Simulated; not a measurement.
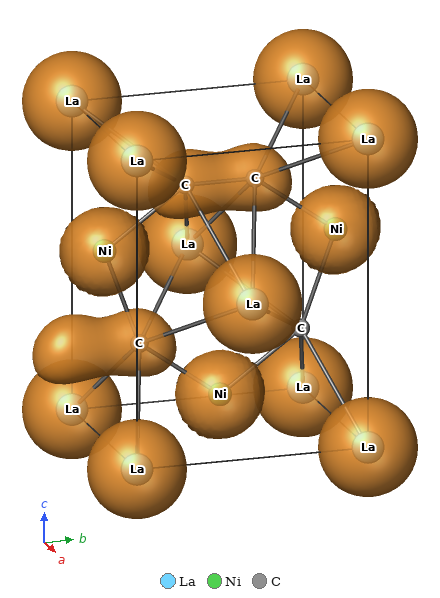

The picture shows: LaNiC2. Isosurface of the valence charge density (pseudo) at 1 e/Å³ (orange), seen at an oblique angle. Sticks mark near contacts.

Space group Amm2; a cell that goes back to a database of computed crystals (as listed there, or changed since), not necessarily the ambient phase; computed without spin polarisation.

Theory: DFT LDA, scalar-relativistic, plane waves, PAW.

```
La Ni C
1.0
     3.92879    0.00000    0.00000
     0.00000    4.49100    0.00000
     0.00000    0.00000    5.97408
La Ni C
2 2 4
Cartesian
  0.0000 0.0000 0.0056
  0.0000 2.2455 2.9926
  1.9644 2.2455 0.6671
  1.9644 0.0000 3.6542
  1.9644 0.6781 1.7994
  1.9644 2.9236 4.7864
  1.9644 3.8129 1.7994
  1.9644 1.5674 4.7864
```

How is the density connected at this value?

At this value the density breaks into separate islands; it holds about 65 % of the electrons treated as valence (semicore included). It bridges the sampled C–C (1.36 Å) contacts, where the density stays above the isovalue. It is pinched off along the sampled Ni–C (1.93 Å), La–C (2.75 Å) and Ni–C (1.97 Å) contacts. On the grid the lowest density along these lines, outside the cores, is 2.2 e/Å³ (C–C, 1.36 Å), 0.76 e/Å³ (Ni–C, 1.93 Å), 0.25 e/Å³ (La–C, 2.75 Å) and 0.71 e/Å³ (Ni–C, 1.97 Å).

Does the calculation make it a metal, or give it a gap?

It is gapless in this calculation (a metal or semimetal).

A run of the LDA cell relaxation behind this (4 atoms in its input) took 2 min on 2 threads of Intel Xeon 6975P-C (Granite Rapids), with a peak memory of 0.7 GiB. Command: `dft run input.yaml --threads 2 --pin off --max-ram 5120MiB --backend cpu --events-out ev --progress --plain --runs-dir out`. The host was shared, and the program was a development build.
